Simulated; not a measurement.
A series of calculations on MoP4

## 1. Relaxation

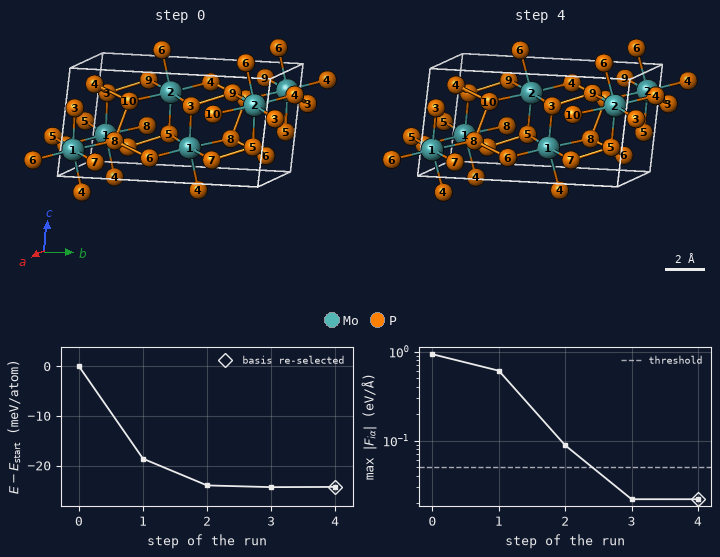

First and last geometry of a relaxation of solid MoP4 (set up in C2/c) (coarse preliminary run), with the history of the run. Style: ball-and-stick. Shown: the conventional cell (2 times the calculation's cell), slightly off an axis. Lengths and directions refer to the drawn axes.

All numbers below come from an electronic-structure code, DFT PBEsol, scalar-relativistic, plane waves, PAW. Set-up: plane-wave cutoff 420 eV; k-point mesh 4 × 4 × 4; occupations gaussian; smearing width 0.1 eV; no spin polarisation; cell and atoms relaxed; force threshold 0.05 eV/Å; at most 80 steps.

Read the history and describe the run.

Answer. It converged. The largest moves relative to the cell, 0.083 Å, are those of P3, P4, P5 and P6. P3 goes along [1 2 1]. Largest moves by element: P 0.083 Å, Mo 0.048 Å. Cell: a 5.313 → 5.293 Å (−0.4 %), b 11.139 → 11.110 Å (−0.3 %), c 5.820 → 5.782 Å (−0.6 %). Volume −1.2 %. Near-neighbour distances that change, for instance: P3–P9 2.299 → 2.231 Å, P3–P4 2.250 → 2.196 Å, P7–P8 2.253 → 2.214 Å, Mo1–P7 2.393 → 2.423 Å. Bond angles that change, for instance: P3–Mo1–P4 166.2° → 160.4°, Mo1–P6–Mo2 85.0° → 82.0°, P3–Mo1–P5 95.0° → 98.0°. The space group stays C2/c (No. 15). Over 3 accepted moves (4 points after the start) the energy falls by 24.3 meV per atom. Largest force component: 0.94 eV/Å at the start, 0.022 eV/Å at the end. Pressure: −0.65 GPa at the start and 0.06 GPa at the end. At 1 point the geometry stayed and the basis and grid were re-selected for the new cell (energy shift of less than 0.05 meV per atom at most each time). Cost: 15 s on 2 threads of Intel(R) Xeon(R) 6975P-C (Granite Rapids) (shared host), peak memory 0.6 GiB.

## 2. Scan

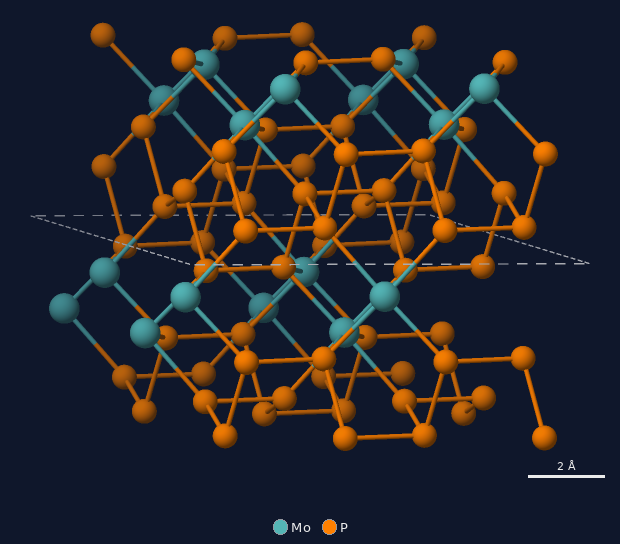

Solid MoP4 (C2/c): the crystal is pulled apart rigidly along the normal of the (0 −1 0) plane of the conventional cell, at a cut between a plane of P below and one of P above, 1.38 Å apart. One cut stands in each cell, which starts 11.1 Å high; nothing is relaxed, and the dashed outline marks the cut. The picture shows the perfect crystal around the cut (dashed). A ball-and-stick model of the layers on both sides of the cut, seen from the side, nearly along the cut plane.

These are results of DFT PBEsol, scalar-relativistic, plane waves, PAW, not measurements. Set-up: plane-wave cutoff 420 eV; k-point mesh 8 × 7 × 4; occupations gaussian; smearing width 0.15 eV; no spin polarisation. Energies (free energies at the smearing named) are counted from the relaxed crystal.

Input
```yaml
crystal:
  lattice:
    - [-5.2937800549, 0.0, -0.0096682952]
    - [2.0341942202, 0.0, -5.4080039704]
    - [0.0, -11.114434128, 0.0]
  atoms:
    - { symbol: Mo, position: [1.0, 0.75, 0.9420458152] }
    - { symbol: Mo, position: [0.5, 0.75, 0.4420458152] }
    - { symbol: Mo, position: [1.0, 0.25, 0.0579541848] }
    - { symbol: Mo, position: [0.5, 0.25, 0.5579541848] }
    - { symbol: P, position: [0.2214261771, 0.3180001455, 0.4043801744] }
    - { symbol: P, position: [0.7214261771, 0.3180001455, 0.9043801744] }
    - { symbol: P, position: [0.7785738229, 0.1819998545, 0.4043801744] }
    - { symbol: P, position: [0.2785738229, 0.1819998545, 0.9043801744] }
    - { symbol: P, position: [0.7785738229, 0.6819998545, 0.5956198256] }
    - { symbol: P, position: [0.2785738229, 0.6819998545, 0.0956198256] }
    - { symbol: P, position: [0.2214261771, 0.8180001455, 0.5956198256] }
    - { symbol: P, position: [0.7214261771, 0.8180001455, 0.0956198256] }
    - { symbol: P, position: [0.2229015837, 0.8099449802, 0.2797837351] }
    - { symbol: P, position: [0.7229015837, 0.8099449802, 0.7797837351] }
    - { symbol: P, position: [0.7770984163, 0.6900550198, 0.2797837351] }
    - { symbol: P, position: [0.2770984163, 0.6900550198, 0.7797837351] }
    - { symbol: P, position: [0.7770984163, 0.1900550198, 0.7202162649] }
    - { symbol: P, position: [0.2770984163, 0.1900550198, 0.2202162649] }
    - { symbol: P, position: [0.2229015837, 0.3099449802, 0.7202162649] }
    - { symbol: P, position: [0.7229015837, 0.3099449802, 0.2202162649] }
basis:
  ecutwfc: 420
kpoints:
  mp_grid: { grid: [8, 7, 4] }
hamiltonian:
  xc: pbesol
scf:
  occupations: { method: gaussian, width: 0.15 }
output:
  forces: true
  stress: true
  eigenvalues: true
```

Run as
```bash
dft run input.yaml --threads 2 --pin off --max-ram 5120MiB --backend cpu --events-out ev --progress --plain --runs-dir out
```

Give the energy at each point (the opening: −0.30, 0.00, 0.25, 0.50, 1.00, 1.50, 2.00, 3.00, 6.00 Å).

Answer.
| opening (Å) | ΔE per area (J/m²) |
| --- | --- |
| −0.30 | 0.952 |
| 0.00 | 0.000 |
| 0.25 | 0.329 |
| 0.50 | 0.965 |
| 1.00 | 2.120 |
| 1.50 | 2.791 |
| 2.00 | 3.100 |
| 3.00 | 3.275 |
| 6.00 | 3.307 |

At the widest opening, 6.00 Å, the energy has risen by 3.307 J/m², where the curve has levelled off: this is the ideal work of separation, the sum of the two unrelaxed surface energies of a slab 11.1 Å thick. The steepest rise lies between 0.25 Å and 0.50 Å, with a mean traction of about 25 GPa. Pressing the cut together by 0.30 Å costs 0.952 J/m².

## 3. Scan

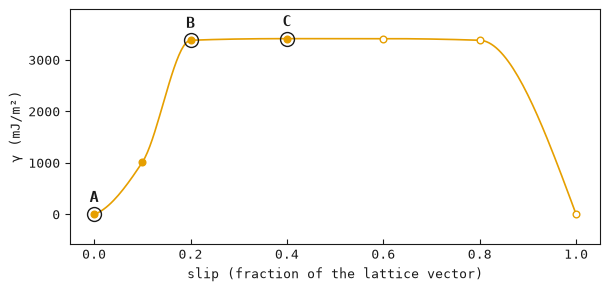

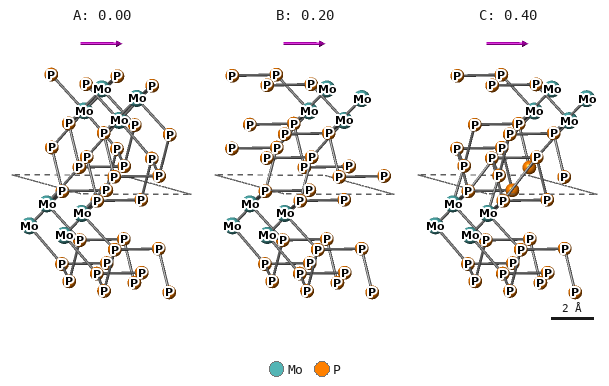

Crystalline MoP4 (C2/c): the crystal above a cut along the (0 −1 0) plane of the conventional cell (between a plane of P below and one of P above, 1.38 Å apart) is slid rigidly by fractions of an in-plane lattice vector 5.29 Å long (a generalised stacking fault). One cut stands in each cell, which starts 11.1 Å high; nothing is relaxed, and the dashed outline marks the cut, the arrow on top the direction of slip. The lettered frames are marked on the plot. Hollow markers are points alike by symmetry, not computed again. A ball-and-stick model of the layers on both sides of the cut, seen from the side, nearly along the cut plane.

Computed with an electronic-structure code, DFT PBEsol, scalar-relativistic, plane waves, PAW. (plane-wave cutoff 420 eV; k-point mesh 8 × 7 × 4; occupations gaussian; smearing width 0.15 eV; no spin polarisation). Energies (free energies at the smearing named) are counted from the relaxed crystal.

Describe the profile.

The curve starts and ends at zero, since a full lattice vector restores the crystal. Its highest computed point is 3415 mJ/m² at slip 0.40 and 0.60. The points are too sparse to place its extrema closely. Relaxation across the fault would lower the values.
